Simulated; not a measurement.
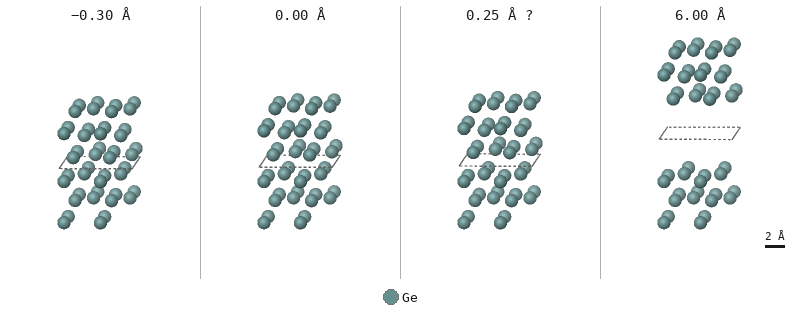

A scan of solid Ge (Fmmm): the crystal is pulled apart rigidly along the normal of the (0 0 1) plane of the conventional cell, at a cut between a plane of Ge below and one of Ge above, 2.21 Å apart. One cut stands in each cell, which starts 9.9 Å high; nothing is relaxed, and the dashed outline marks the cut. The picture is a spheres-only view of the layers on both sides of the cut, seen from the side, nearly along the cut plane.

The calculation used DFT PBEsol, scalar-relativistic, plane waves, PAW. Set-up: plane-wave cutoff 420 eV; k-point mesh 12 × 12 × 5; occupations gaussian; smearing width 0.15 eV; no spin polarisation. Energies (free energies at the smearing named) are counted from the relaxed crystal.

```csv
opening (Å),ΔE per area (J/m²)
−0.30,0.327
0.00,0.000
0.25,?
0.50,0.326
1.00,0.760
2.00,1.211
3.00,1.321
6.00,1.341
```

**One row is withheld. What is its energy?**

A straight line between the two neighbours gives 0.163 J/m². A cubic through the four nearest rows (−0.30, 0.00, 0.50, 1.00) gives, with Lagrange weights, (−0.1502)(0.327) + (0.6875)(0.000) + (0.5156)(0.326) + (−0.0529)(0.760) = 0.079 J/m². The calculation gives 0.109 J/m², so the cubic is 0.030 J/m² too low and the straight line 0.054 J/m² too high, as the curve bends upwards here.

The whole profile:

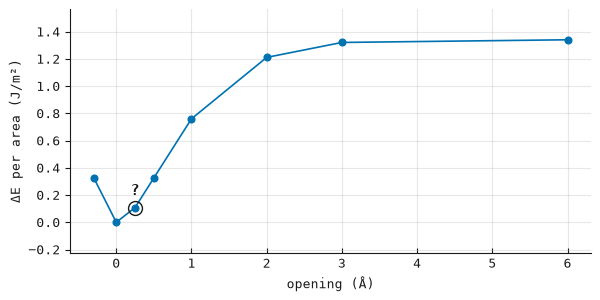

Time and hardware: 8 of the runs behind this (PBEsol single point; inputs of 8 atoms) took 28 s to 1.9 min of wall time each (median 57 s), on 2 threads of Arm Neoverse V2. Launch command: `dft run input.yaml --threads 2 --pin off --max-ram 5120MiB --backend cpu --events-out ev --progress --plain --runs-dir out`. The hosts were shared, so the times are rough. The program was a development build.
